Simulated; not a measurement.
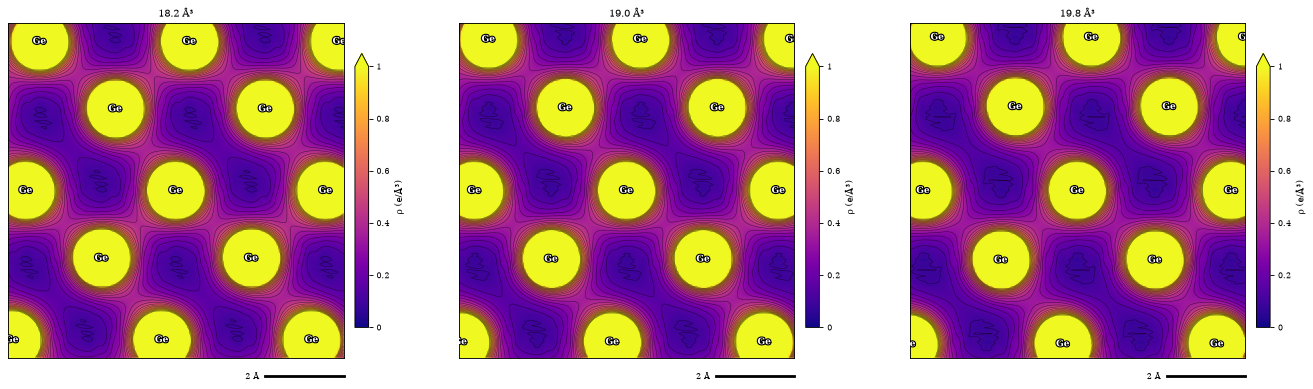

Ge. The valence electron density of cells scaled evenly to different volumes (given per atom above each panel), on the (110) plane of each (indices in the axes of the cell below), at one length scale and on one colour scale.

A structure from a database of computed crystals, not necessarily the ambient phase.

All numbers below come from an electronic-structure code, Kohn-Sham DFT of a periodic cell, PBE, built-in PAW.

The density is the valence pseudo-density of a PAW calculation; it isn't the true density close to the nuclei.

The largest cell:

```
Ge
1.0
     0.00000    2.90485    5.14954
     2.64792    0.00000    5.14954
     2.64792    2.90485    0.00000
Ge
4
Cartesian
  2.6479 4.2207 5.1495
  2.6479 1.5890 5.1495
  2.6479 2.9049 2.2465
  2.6479 2.9049 8.0525
```

| volume (Å³/atom) | Ge–Ge contact in the plane (Å) | ρ at its midpoint (e/Å³) | pressure (GPa) | 
| --- | --- | --- | --- |
| 18.25 | 2.561 | 0.405 | 4.8 | 
| 18.64 | 2.579 | ? | ? | 
| 19.03 | 2.597 | 0.383 | 1.4 | 
| 19.80 | 2.632 | 0.365 | −1.2 | 

### What values belong in the row with question marks?

Over the known rows ln ρ falls by 1.47 per Å of Ge–Ge distance (a least-squares line), which gives 0.394 e/Å³ at 2.579 Å; the calculation gives 0.393 e/Å³. For the pressure, a straight line in volume between the neighbouring rows gives 3.1 GPa; the calculation gives 3.0.

Time and hardware: 4 timed runs behind this (PBE single point; inputs of 4 atoms) took 10 to 13 s of wall time each, on 2 threads of Intel Xeon at 2.5 GHz (Skylake/Cascade Lake). Launch command: `dft run input.yaml --threads 2 --pin off --max-ram 5120MiB --backend cpu --events-out ev --progress --plain --runs-dir out`. The hosts were shared with other jobs. The program was a development build.
